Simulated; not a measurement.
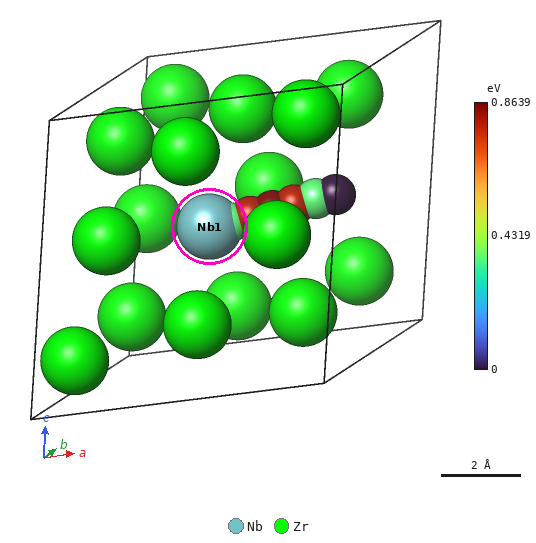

A nudged-elastic-band calculation for a defect cell of composition Zr$_{16}$Nb (17 atoms in the cell). Images are numbered from 0 (start) to 6 (end). The start is drawn whole; smaller spheres mark the moving atoms (Nb) in the later images, joined by lines and coloured by the energy of the image relative to the start. The picture is a spheres-only view of the simulation cell (origin moved), seen slightly off an axis. The moving atom is ringed, with any periodic copies.

The calculation used DFT PBE, scalar-relativistic, plane waves, PAW.

Input file:
```yaml
crystal:
  lattice:
    - [4.8517212588, -2.8011425748, 5.165465592]
    - [0.0, 5.6022851496, 5.165465592]
    - [-4.8517212588, -2.8011425747, 5.165465592]
  atoms:
    - { symbol: Nb, position: [0.2943956369, 0.3098000352, 0.6431333686] }
    - { symbol: Zr, position: [0.9722052318, 0.6353637164, 0.6393261595] }
    - { symbol: Zr, position: [0.6337563423, 0.3121675432, 0.3145709953] }
    - { symbol: Zr, position: [0.9722052318, 0.3059928262, 0.9686970497] }
    - { symbol: Zr, position: [0.304293775, 0.6314723944, 0.3081981687] }
    - { symbol: Zr, position: [0.6337563423, 0.981237662, 0.6455008765] }
    - { symbol: Zr, position: [0.9694092885, 0.9723704592, 0.3057037926] }
    - { symbol: Zr, position: [0.6384986239, 0.6403648603, 0.9736981936] }
    - { symbol: Zr, position: [0.304293775, 0.9748648354, 0.9648057277] }
    - { symbol: Zr, position: [0.3698210797, 0.6849966134, 0.689050375] }
    - { symbol: Zr, position: [0.0336718419, 0.3533643597, 0.3634220809] }
    - { symbol: Zr, position: [0.3698210797, 0.3557170417, 0.0183299467] }
    - { symbol: Zr, position: [0.6930722849, 0.6985554862, 0.3628496487] }
    - { symbol: Zr, position: [0.0336718419, 0.0300887476, 0.6866976931] }
    - { symbol: Zr, position: [0.3633714097, 0.0325675644, 0.3659008977] }
    - { symbol: Zr, position: [0.0262394854, 0.6904484283, 0.0237817616] }
    - { symbol: Zr, position: [0.6930722849, 0.0295163153, 0.0318888196] }
basis:
  ecutwfc: 420
  xc_grid: 2
kpoints:
  mp_grid: { grid: [3, 3, 3], shift: [0.0, 0.0, 0.0] }
hamiltonian:
  xc: pbe
scf:
  occupations: { method: gaussian, width: 0.1 }
output:
  forces: true
neb:
  images: 5
  f_tol: 0.05
  max_iterations: 70
  order_check: false
  final_atoms:
    - { symbol: Nb, position: [0.7056042923, 0.3568667072, 0.6902000405] }
    - { symbol: Zr, position: [0.9663281672, 0.6365779028, 0.6466355198] }
    - { symbol: Zr, position: [0.6301789526, 0.3109496147, 0.3150033781] }
    - { symbol: Zr, position: [0.9663281672, 0.3133021865, 0.9699112362] }
    - { symbol: Zr, position: [0.3069277575, 0.6371503489, 0.3014445121] }
    - { symbol: Zr, position: [0.6301789526, 0.9816700447, 0.6442829481] }
    - { symbol: Zr, position: [0.9737605493, 0.9762181897, 0.3095515231] }
    - { symbol: Zr, position: [0.6366285854, 0.6340990708, 0.9674324041] }
    - { symbol: Zr, position: [0.3069277575, 0.9681111788, 0.9704836823] }
    - { symbol: Zr, position: [0.3662435771, 0.6854291157, 0.6878324555] }
    - { symbol: Zr, position: [0.0277948391, 0.3606738351, 0.3646362031] }
    - { symbol: Zr, position: [0.3662435771, 0.3544991221, 0.0187624491] }
    - { symbol: Zr, position: [0.6957061619, 0.6918019796, 0.3685275066] }
    - { symbol: Zr, position: [0.0277948391, 0.0313028698, 0.6940071685] }
    - { symbol: Zr, position: [0.3615013915, 0.0263018803, 0.3596352137] }
    - { symbol: Zr, position: [0.030590715, 0.6942962242, 0.0276295576] }
    - { symbol: Zr, position: [0.6957061619, 0.0351941733, 0.025135313] }
```

Run as
```bash
dft run input.yaml --threads 4 --pin off --max-ram 8192MiB --backend cpu --events-out ev --progress --plain --runs-dir out
```

Q: Describe the path and its energy.

A: The Nb atom travels furthest, 3.31 Å from end to end, roughly along +a, on a straight line. At the highest image its nearest neighbour (Zr) is 2.83 Å away, against 3.11 Å at the start, and the surrounding atoms stand up to 0.16 Å off the mean of their end positions. The barrier is about 0.86 eV in both directions, with image 3 at the top; the ends have the same energy. The band converged in 4 iterations. The largest component of the band force went from 0.79 to 0.016 eV/Å. The climbing image converged on the top of the path. Its curvatures weren't checked.

Limits of the set-up: the periodic images lie only 7.6 Å apart, so the values are limited by the cell's size.

The PBE path search behind this (17 atoms in its input) took 13 min (wall time) on 4 threads of Arm Neoverse V1, with a peak memory of 3.7 GiB. The host was shared with other jobs. The program was a development build.
